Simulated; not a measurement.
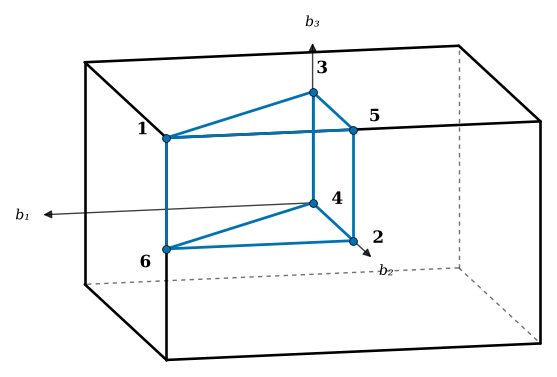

Crystal: WF4, coordinates from a relaxation with the program, DFT PBE, scalar-relativistic, plane waves, PAW; the starting structure was generated, so it need not be a known form of this composition. The first Brillouin zone of a primitive tetragonal lattice (tP; extended symbol tP1) is drawn with its special points numbered. The drawing is computed from the coordinates (standard cell, symmetry found to 0.002 Å).

a = 3.491 Å, b = 3.491 Å, c = 5.893 Å, α = 90.00°, β = 90.00°, γ = 90.00°.

Labels and path follow the convention of Hinuma et al. (2017), as computed by seekpath; the arrows show the directions of the reciprocal primitive vectors b₁, b₂, b₃, in which coordinates are given.

Q: Give the label and coordinates of each numbered point.

A:
```csv
no.,label,coordinates
1,A,"(1/2, 1/2, 1/2)"
2,X,"(0, 1/2, 0)"
3,Z,"(0, 0, 1/2)"
4,Γ,"(0, 0, 0)"
5,R,"(0, 1/2, 1/2)"
6,M,"(1/2, 1/2, 0)"
```

The PBE cell relaxation behind this (5 atoms in its input) took 3.8 min on one thread of Arm Neoverse N1, with a peak memory of 0.55 GiB. The host was shared, so the time is rough. The program was a development build.
